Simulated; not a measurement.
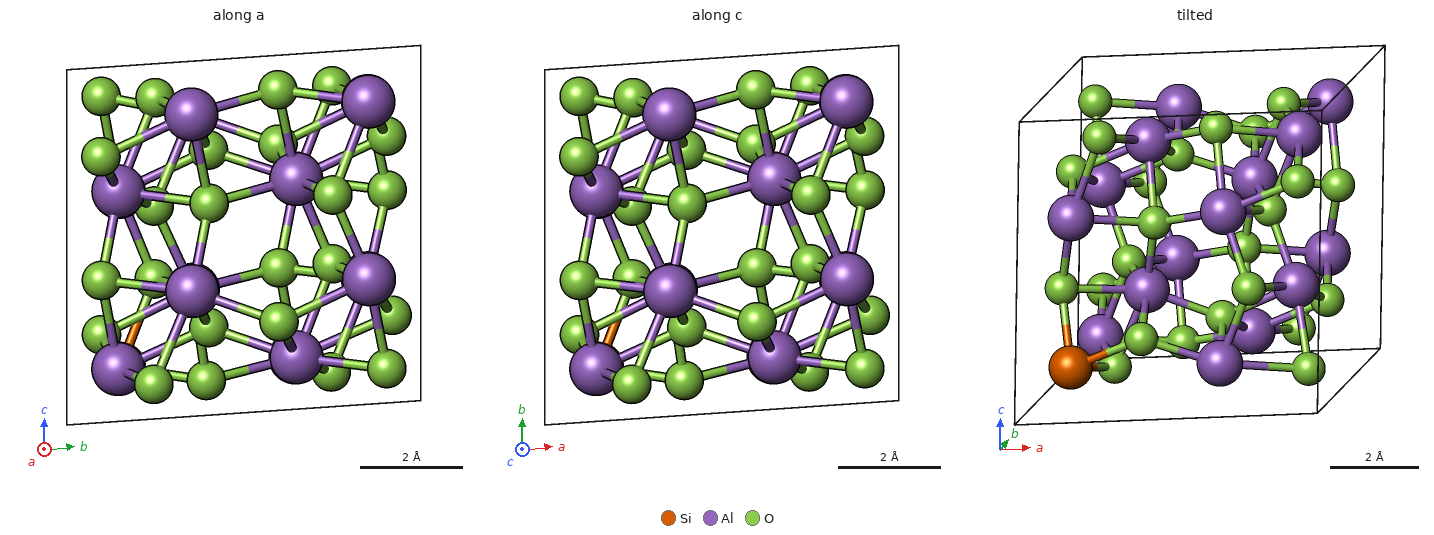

The figure gives a ball-and-stick picture of the atoms, viewed along the a axis, along the c axis and slightly off an axis. The frame is the simulation cell; atoms at its boundary are shown with their periodic copies. Cell: a = 7.015 Å, b = 7.015 Å, c = 7.015 Å, α = 85.77°, β = 85.77°, γ = 85.77°.

- The stoichiometry is Al₁₅SiO₂₄.
- Its lattice is rhombohedral (trigonal R), its space group R3 (No. 146).
- It has 40 atoms to the cell (15 Al, 1 Si, 24 O).
- Around each Si lie six O in a distorted octahedral arrangement at about 1.8 to 1.9 Å. Al is coordinated by six O at about 1.8 to 2.1 Å. Not all metal-metal contacts are counted.
- Counting contacts within bonding distance, the coordination numbers are O 4. Not all metal-metal contacts are counted.
- The bonds build a three-dimensional framework.

It goes back to a structure listed in the Materials Project, repeated into a supercell with a point defect put in. The atoms were relaxed in a fixed cell with DFT PBEsol, scalar-relativistic, plane waves, PAW.

Run time: the PBEsol relaxation behind this (40 atoms in its input) needed 31 s of wall time on 8 threads of Arm Neoverse N1, with a peak memory of 0.78 GiB. The host was shared with other jobs. The program was a development build.
